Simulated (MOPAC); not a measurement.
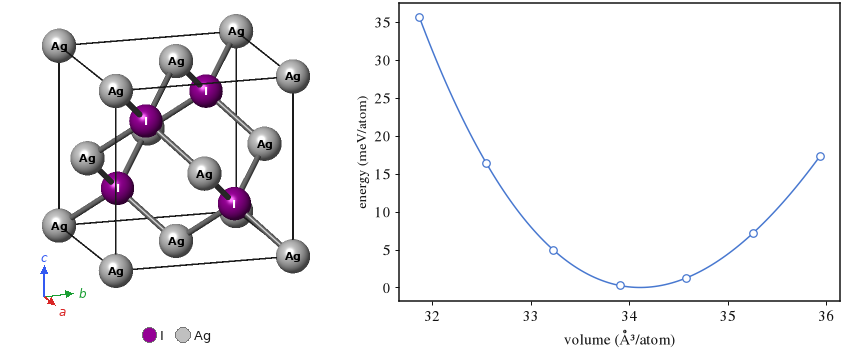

How it was computed, with MOPAC 23.2.5: tight-binding or semiempirical theory, no spin polarisation; energies at scaled volumes of the given cell, shape and fractions fixed, counted from the fit's minimum, third-order Birch-Murnaghan fit. Level: PM7.

- k mesh: 1×1×1
- potentials: the method's own minimal valence basis
- program settings: supercell 3,3,3

Cell as given: a = 4.577 Å, b = 4.577 Å, c = 4.577 Å, α = 60.00°, β = 60.00°, γ = 60.00°; 2 atoms.

Caption: Energy against volume for AgI, space group F-43m (No. 216). The conventional cell is drawn beside the plot.

A third-order Birch–Murnaghan fit gives V0 = 34.11 Å³/atom, B0 = 65 GPa. The energy is 35.65 meV/atom at volume 31.87 Å³/atom and 17.32 meV/atom at 35.94 Å³/atom; the lowest computed point is at volume 33.90 Å³/atom (0.28 meV/atom), in a single well.

Caveats: gamma point supercell.

Timing: 8 timed runs behind this needed 12 to 86 s of wall time each (median 12 s), on one thread of Arm Neoverse V1. Launch command: `mopac AgI.mop`. The hosts were shared with other jobs, which can slow a run.
